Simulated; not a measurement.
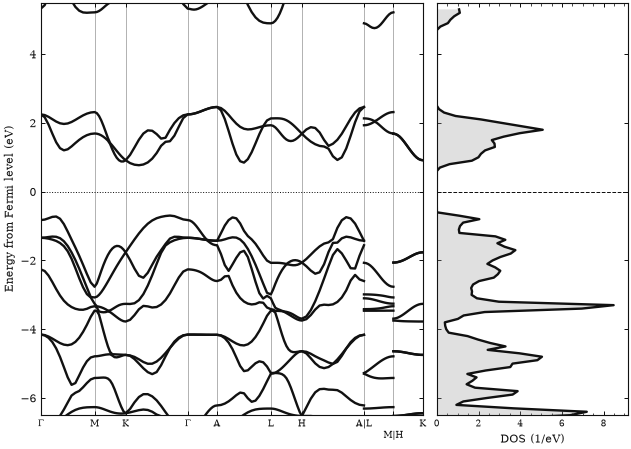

Band structure and density of states. Energies are counted from the Fermi level.

**Which of these calculations gave it?**
A. PtS$_{2}$, space group P-3m1, 3 atoms in the cell; r2SCAN
B. P$_{2}$W, space group Cmc2_1, 6 atoms in the cell; PBEsol
C. InP, space group F-43m, 2 atoms in the cell; PBE

A. A semiconductor. The gap along this path is 1.46 eV and indirect, from the valence-band top between K and Γ to the conduction-band bottom between K and Γ; the smallest direct gap is 1.78 eV, between K and Γ. Points of the k mesh off the path narrow it to 1.26 eV. The top valence band spans 2.1 eV and the lowest conduction band 1.7 eV. The direct gaps are 3.89 eV at A, 2.68 eV at K and 4.00 eV at L. A hexagonal (primitive) lattice: the path Γ–M–K–Γ–A–L–H–A|L–M|H–K runs through the special points of its Brillouin zone.

Level of theory: DFT r2SCAN, scalar-relativistic, plane waves, PAW, no spin polarisation, 12×12×6 k mesh, 500 eV cutoff, Gaussian smearing of 0.02 eV.

Spin-orbit coupling is left out, which matters for Pt.

Timing: 3 timed runs behind this (inputs of 2 to 6 atoms) needed 31 s to 2.7 min of wall time each, on 1 to 2 threads of various Arm Neoverse and Intel Xeon processors. The hosts were shared, and the program was a development build.
